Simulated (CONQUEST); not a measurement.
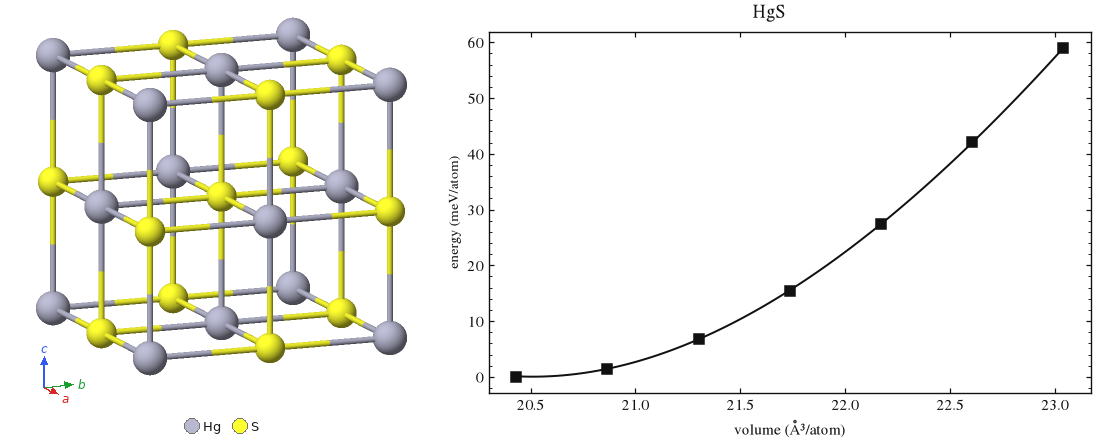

Plotted: energy against volume for HgS, space group Fm-3m (No. 225). The conventional cell is drawn beside the plot.

Cell as given: a = 3.947 Å, b = 3.947 Å, c = 5.582 Å, α = 90.00°, β = 90.00°, γ = 90.00°; 4 atoms.

Method: DFT in numerical atomic orbitals with pseudopotentials, no spin polarisation; energies at scaled volumes of the given cell, shape and fractions fixed, counted from the fit's minimum, third-order Birch-Murnaghan fit (CONQUEST 1.3). Level: PBEsol.

```csv
setting,value
k mesh,7×7×5
occupations,Fermi–Dirac
smearing width,0.05 eV
potentials,PseudoDojo NC PBEsol
program settings,"basis DZP, grid points 40,40,60"
```

This calculation gives: equilibrium volume 20.51 Å³/atom and bulk modulus 76.1 GPa.

Now Hg is replaced by Ca on all its sites, which gives CaS in the same structure. How do these quantities change?

The equilibrium volume rises from 20.51 to 22.40 Å³/atom (+9.2 %) and the bulk modulus falls from 76.1 to 58.9 GPa (−23 %).

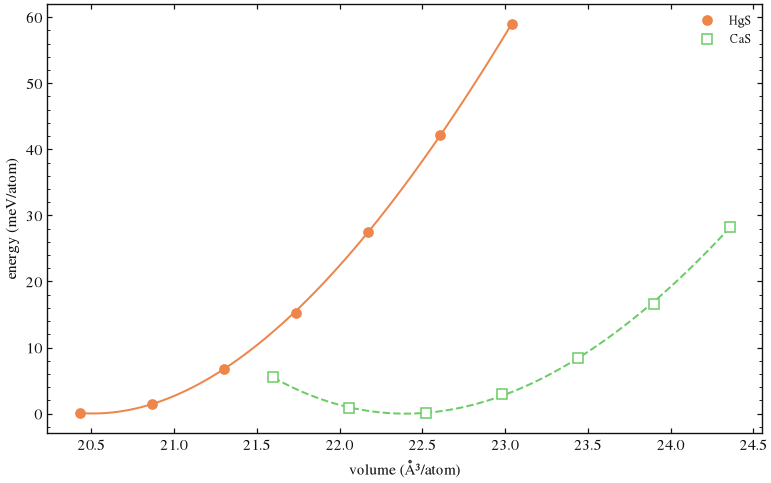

The two results together.

For HgS, limits of the calculation: the fit and the printed pressures don't fully agree, or the minimum lies near the end of the range; spin-orbit coupling left out, heavy elements.

V0 and the bulk modulus come from third-order Birch–Murnaghan fits.

Cost: of two timed runs behind this (PBEsol equation of state), the shorter took 4.9 min of wall time and the longer 7 min, on one thread of AMD EPYC 9R45 (Zen 5) or Intel Xeon Platinum 8259CL (Skylake/Cascade Lake). The hosts were shared with other jobs.
